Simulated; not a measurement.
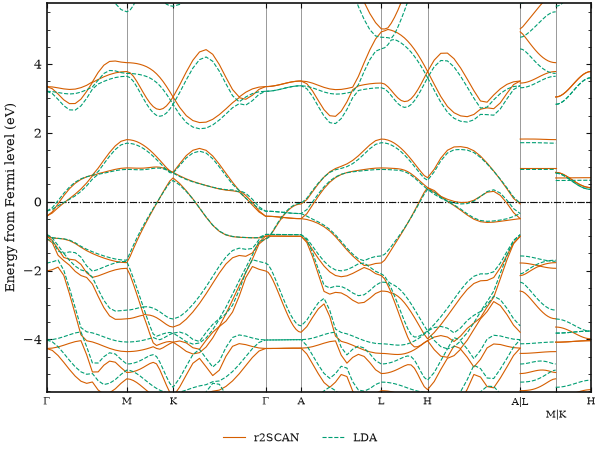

Band structures of CdI2-type MoS₂, space group P-3m1, 3 atoms in the cell (a = 3.227 Å, c = 6.312 Å (hexagonal axes)), by two methods on the same cell. Each is counted from its own Fermi level.

What changes from one method to the other?

Both give a metal. Levels within 1 eV of the Fermi level differ by 0.05 eV on average and by 0.15 eV at most (at A). Filled levels 1 to 5 eV under it lie 0.22 eV deeper on average in r2SCAN than in LDA.

Settings. r2SCAN: built-in PAW, no spin polarisation, no spin-orbit coupling, 9×9×4 k mesh, 500 eV cutoff, Fermi-Dirac smearing of 0.05 eV. LDA: built-in PAW, no spin polarisation, no spin-orbit coupling, 9×9×4 k mesh, 420 eV cutoff, Fermi-Dirac smearing of 0.05 eV.

The cell is at −6 GPa in LDA and −0 GPa in r2SCAN. Spin-orbit coupling is left out, which matters for Mo. The PAW data sets were made with another functional. The usual form of MoS2 is the layered 2H or 3R polytype.

Wall-clock times with 3 atoms in the input: LDA band structure, 8 s; r2SCAN band structure, 9.3 s. They ran on 2 threads of Intel Xeon at 2.5 GHz (Skylake/Cascade Lake). The times give a sense of scale, and aren't a controlled comparison. The hosts were shared, so the times are rough. The program was a development build.
